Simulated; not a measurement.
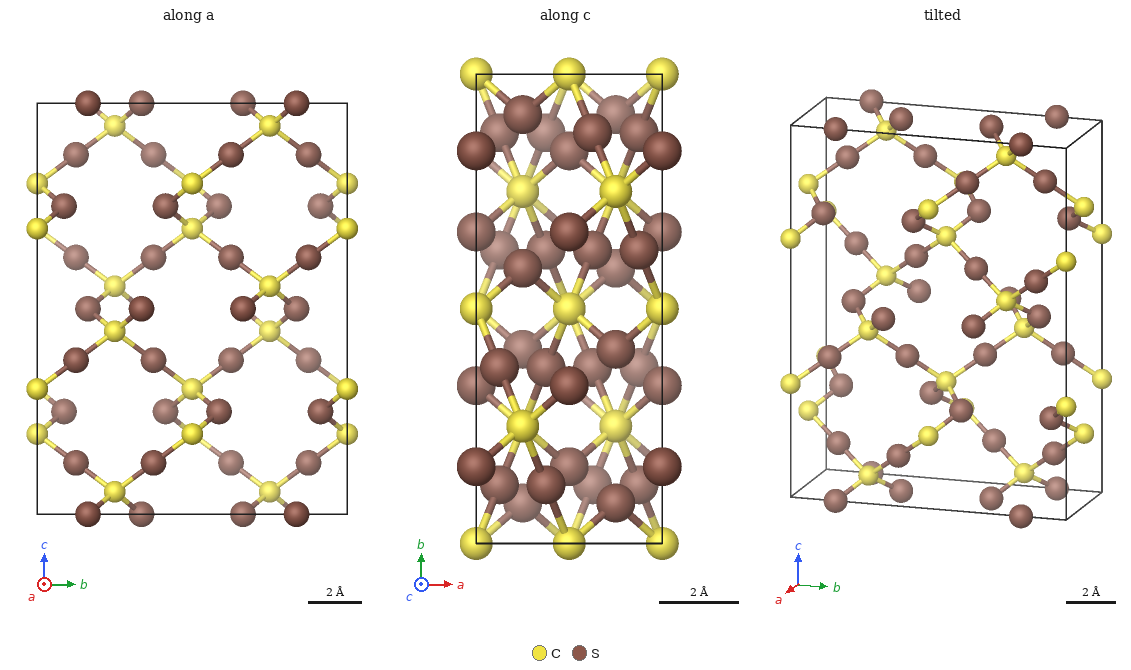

Drawn in the ball-and-stick manner and seen along the a axis, along the c axis and slightly off an axis. The frame is the conventional unit cell; atoms at its boundary are shown with their periodic copies. Cell: a = 4.720 Å, b = 11.908 Å, c = 15.782 Å, α = 90.00°, β = 90.00°, γ = 90.00°.

Caption:

- It has the composition CS₂.
- The lattice is face-centred orthorhombic and the space group Fddd (No. 70).
- Atoms per cell: 48 (16 C, 32 S).
- Each C has four S at about 1.8 to 1.9 Å. Each S is bonded to two C at about 1.8 to 1.9 Å.
- The bonds build a three-dimensional framework.

Starting structure: a structure listed in the Materials Project, with elements exchanged, so it need not be a known form of the compound. The geometry comes from a coarse first relaxation with DFT r2SCAN, scalar-relativistic, plane waves, PAW.

The r2SCAN cell relaxation behind this (12 atoms in its input) needed 2.2 min of wall time on 2 threads of AMD EPYC 7R43 (Zen 3), with a peak memory of 1.7 GiB. The host was shared, and the program was a development build.
